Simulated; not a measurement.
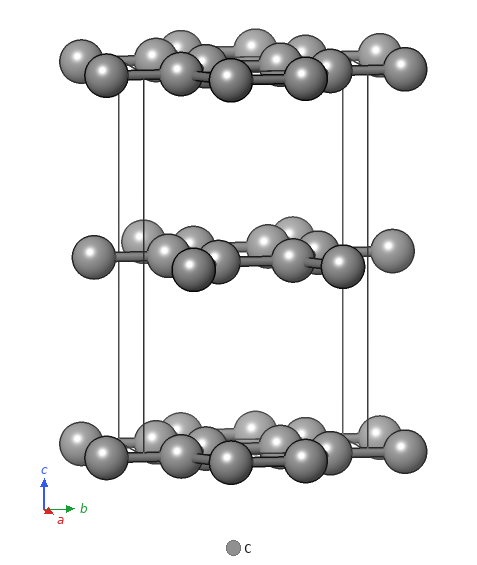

Drawn in the ball-and-stick manner and seen slightly off an axis. The wireframe shows the drawn cell (a repeat of the simulation cell). The first bonded neighbours in the surrounding cells are also shown.

The composition is C.

> How many neighbours does C have, and of what kind?

Each C has three C in a trigonal planar arrangement.

> What kind of network do the bonds form?

The contacts within bonding distance build C layers parallel to (001).

It goes back to a structure listed in the Materials Project. Earlier steps of the study may have refined or changed the cell and positions. The program was used for an electronic-structure calculation on it.

Run time: a run of the PBE single point behind this (4 atoms in its input) took 3 s of wall time on one thread of Arm Neoverse V2, with a peak memory of 0.31 GiB. The host was shared with other jobs. The program was a development build.
